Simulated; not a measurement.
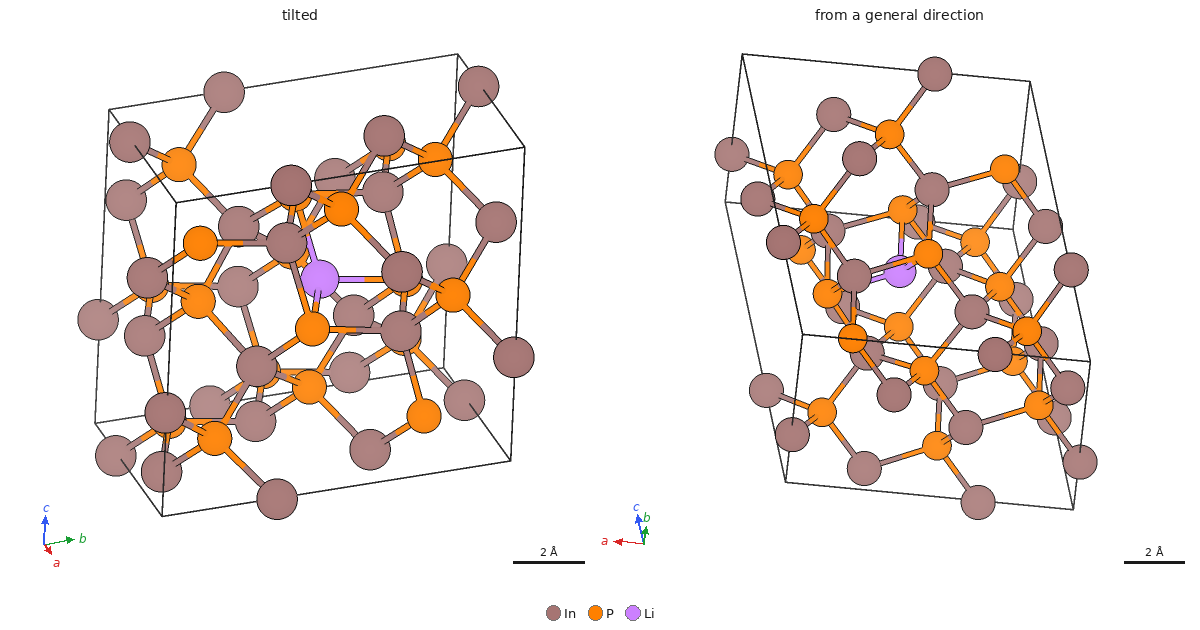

We look at a ball-and-stick model of the crystal slightly off an axis and from a general direction. The lines enclose the supercell; boundary atoms appear with their images. The host is InP, in a cell of 36 sites, and the cell carries a charge of +1.

**Describe the defect.**

An interstitial lithium atom. It is bonded to three P in a trigonal pyramidal arrangement at about 2.6 Å.

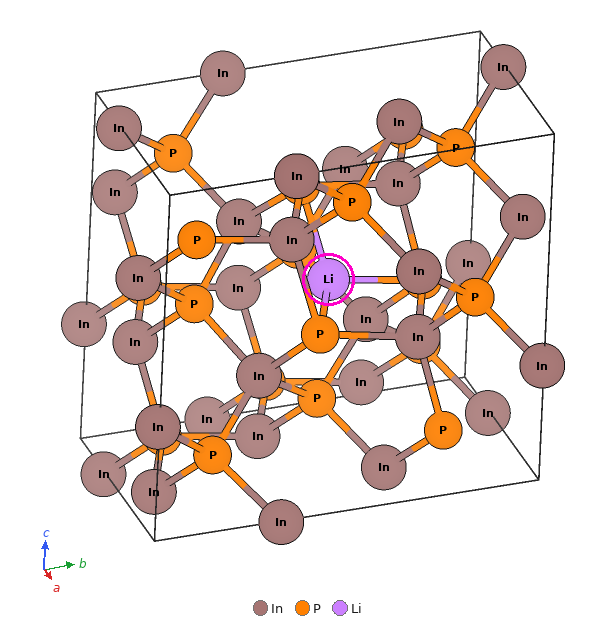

The same cell with a ring at the defect's site.

The atoms were relaxed in the host's cell with DFT PBE, scalar-relativistic, plane waves, PAW.

Run time: the PBE relaxation behind this (37 atoms in its input) took 3.4 min on 4 threads of Arm Neoverse V1, with a peak memory of 3.5 GiB. The machine was shared, so the time is rough. The program was a development build.
